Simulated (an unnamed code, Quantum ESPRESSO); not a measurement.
Misses of the computed equilibrium volume against measured values for 8 crystals, in order of the measured value (5.91 to 33.73 Å³/atom). Calculated with the unnamed code, Quantum ESPRESSO for static lattices; spin-orbit coupling is off unless named.

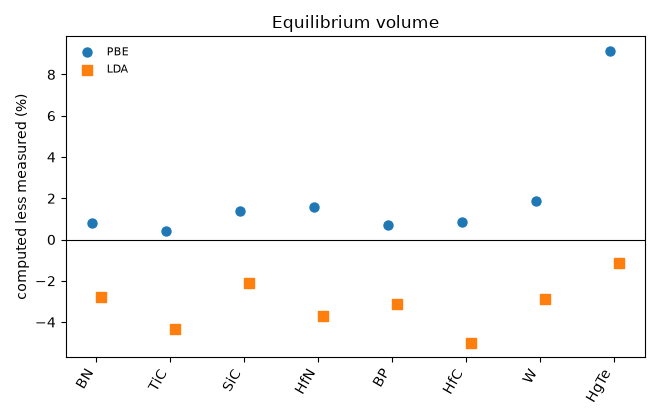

**Which level lies closest to the measurements, and where is the worst miss?**

PBE lies closest. Mean absolute errors: PBE 2.1, LDA 3.1 %; mean signed errors: PBE +2.1, LDA -3.1. The worst miss is PBE on HgTe (+9.1). Measured values are compiled from printed reference works.

Development build of the unnamed code. Quantum ESPRESSO was version 7.5.
